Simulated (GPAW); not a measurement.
System: diamond-type C, space group Fd-3m, 2 atoms in the primitive cell; unstrained, cubic a = 3.567 Å. The cell is strained along z by the value listed, with the other lengths fixed. The atoms keep their fractional positions. Method: PBEsol, PAW data sets generated in the run's folder for this functional, no spin polarisation, no spin-orbit coupling, 13×13×13 k mesh, 800 eV cutoff (GPAW 26.7.0).

At 0 % the lowest conduction level lies 5.54 eV (Γ) above the valence top at Γ.

Question: How does this level move from −2 % to +1 %?

Answer: Γ goes from 5.24 through a maximum of 5.54 eV near 0 % to 5.43 eV.

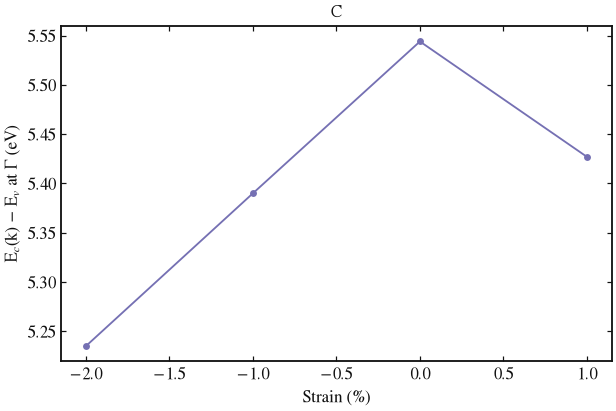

Lowest conduction level at Γ, counted from the valence-band top at Γ.

| strain | Γ (eV) | gap on the mesh (eV) |
| --- | --- | --- |
| −2 % | 5.24 | 3.53 |
| −1 % | 5.39 | 3.77 |
| 0 % | 5.54 | 4.01 |
| +1 % | 5.43 | 3.86 |

The smallest gap over all k points computed is 3.53, 3.77, 4.01 and 3.86 eV in turn; it lies up to 1.71 eV under the lowest value plotted. The strain splits the threefold valence top at Γ, and levels count from its highest part. LDA, GGA and most meta-GGA functionals understate gaps.

Timing: 4 timed runs behind this (PBEsol band structure; inputs of 2 atoms) needed 56 s to 1.7 min of wall time each, on one thread of Intel Xeon at 2.5 GHz (Skylake/Cascade Lake). The hosts were shared with other jobs, which can slow a run.
